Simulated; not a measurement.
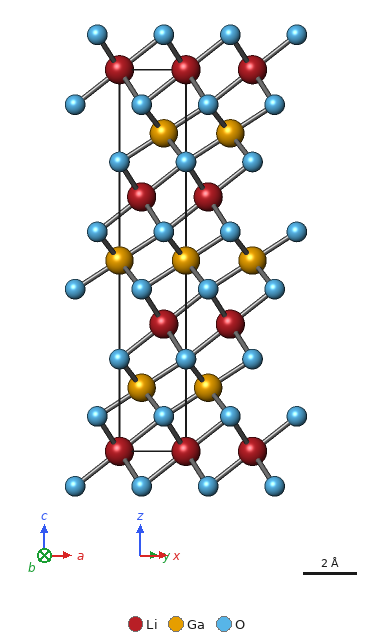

Crystalline LiGaO2 (R-3m): the cell is strained along z alone, with the atoms kept at their fractional coordinates. x, y and z are the Cartesian axes of the input. The picture shows the reference cell. A ball-and-stick model of the conventional cell (3 times the calculation's cell), repeated 2 × 2 × 1 with one cell outlined, seen along the b axis. Lengths and directions refer to the drawn axes.

Method: DFT LDA, scalar-relativistic, plane waves, PAW. (plane-wave cutoff 420 eV; k-point mesh 9 × 9 × 9; occupations gaussian; smearing width 0.05 eV; no spin polarisation). Energies (free energies at the smearing named) are counted from the cell as listed in its source, which wasn't relaxed.

Input file:
```yaml
crystal:
  lattice:
    - [1.4556500524, 0.8404199496, 4.822]
    - [-1.4556500524, 0.8404199496, 4.822]
    - [0.0, -1.6808398992, 4.822]
  atoms:
    - { symbol: Li, position: [0.0, 0.0, 0.0] }
    - { symbol: Ga, position: [0.5, 0.5, 0.5] }
    - { symbol: O, position: [0.2417, 0.2417, 0.2417] }
    - { symbol: O, position: [0.7583, 0.7583, 0.7583] }
basis:
  ecutwfc: 420
kpoints:
  mp_grid: { grid: [9, 9, 9] }
hamiltonian:
  xc: lda
scf:
  occupations: { method: gaussian, width: 0.05 }
output:
  forces: true
  stress: true
  eigenvalues: true
```

Give the energy at each point (the strain: −0.0200, −0.0150, −0.0100, −0.0050, 0.0000, 0.0050, 0.0100, 0.0150, 0.0175, 0.0200).

```tsv
strain	E − E(ref) (meV/atom)
−0.0200	−3.9
−0.0150	−3.6
−0.0100	−2.8
−0.0050	−1.6
0.0000	0.0
0.0050	2.0
0.0100	4.3
0.0150	7.1
0.0175	8.6
0.0200	10.2
```

Of the computed points the lowest is at the strain −0.02, −3.9 meV/atom. The energy is still falling at the end of the range, so the minimum along this coordinate lies there or beyond. The unrelaxed reference is under a pressure of −6.3 GPa, which tilts the curve. The distortion keeps the space group R-3m. At the strain −0.02 the cell of the drawing goes c 14.466 → 14.177 Å.

The computed profile:

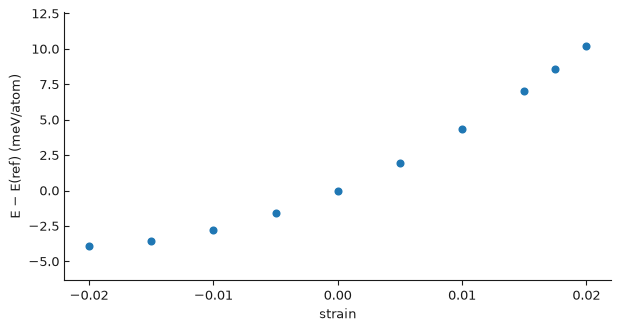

Time and hardware: 10 of the runs behind this (LDA single point; inputs of 4 atoms) took 2.9 to 3.2 s of wall time each (median 3.1 s), on one thread (processor not recorded). The program was a development build.
